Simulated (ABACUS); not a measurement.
**Geometry relaxation of SrO (part 3 of 3)**

SrO (Fm-3m, 2 atoms in the cell); Kohn-Sham DFT of a periodic cell, PBE, PseudoDojo NC SR 0.5 PBE stringent, no spin polarisation (ABACUS 3.10.1); cutoff 1360.57 eV, 8×8×8 k-mesh, fermi-dirac of 0.05 eV. The structure derives from an entry of the Crystallography Open Database.

Geometry of the input (Å; fractional positions):
```
0.0000  2.5663  2.5663
2.5663  0.0000  2.5663
2.5663  2.5663  0.0000
Sr 0.5000  0.5000  0.5000
O  0.0000  0.0000  0.0000
```

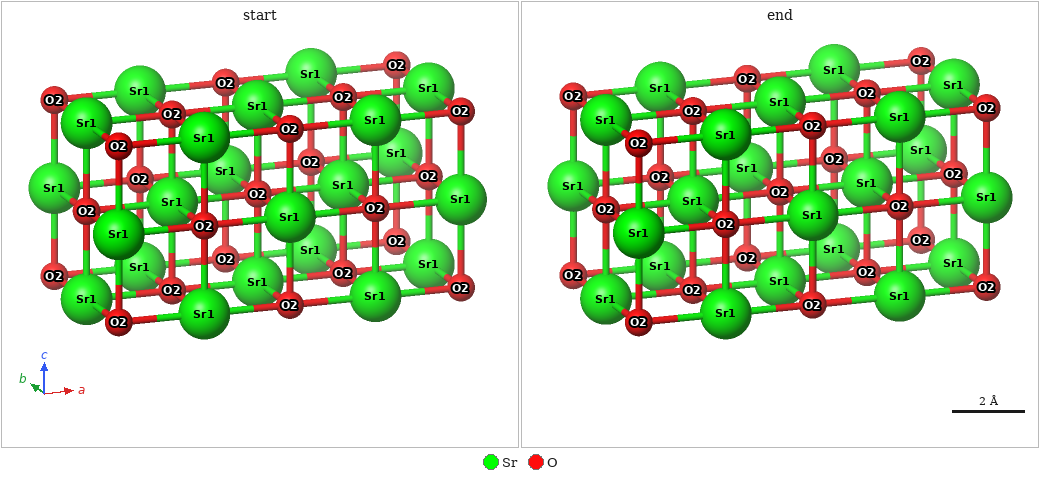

**Figure 1.** Before (left) and after (right) the relaxation, at one scale (ball-and-stick view of the cell 4 times as large as that of the calculation, set on its symmetry axes, repeated 2 × 1 × 1, seen slightly off an axis). Over 2 geometry steps the energy falls by 11.5 meV per atom. All forces vanish by symmetry, so only the cell relaxes. The pressure goes from 4.54 to 0.00 GPa. No atom moves by more than 0.005 Å relative to the cell. Cell: a = b = c 5.133 → 5.217 Å (+1.6 %). Volume +5.0 %. Distances before and after: Sr1–O2 2.566 → 2.608 Å. The space group stays Fm-3m (No. 225). (Atoms are counted from 1 in the order of the input.)

Command: `OMP_NUM_THREADS=1 mpirun -np 4 abacus > log`.
